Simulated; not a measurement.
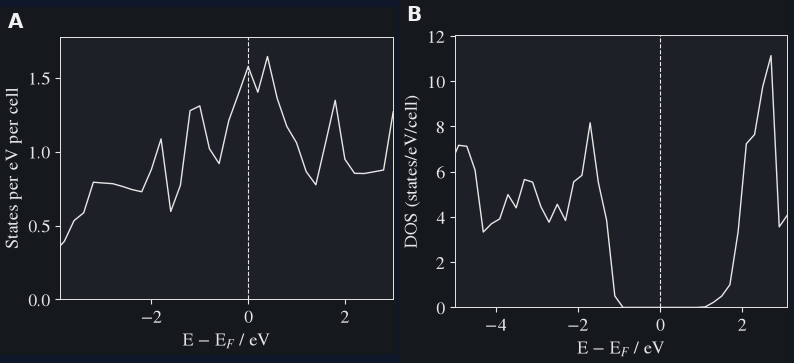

Two computed total densities of states (energies from the Fermi level, put mid-gap where there is a gap).

### Match each plot to its system.
1. TiO2, space group I4_1/amd (No. 141), 6 atoms in the cell; PBE, the program
2. Hf, space group Fm-3m, 1 atom in the cell; PBE, the program

A is 2 (Hf: metal, 1 atom in the cell); B is 1 (TiO2: gap 2.2 eV, 6 atoms in the cell).

Run times: of two timed runs behind this, the shorter needed 8 s of wall time and the longer 3.2 min, on 1 to 2 threads of Arm Neoverse V1 or Arm Neoverse V2. The hosts were shared, and the program was a development build.
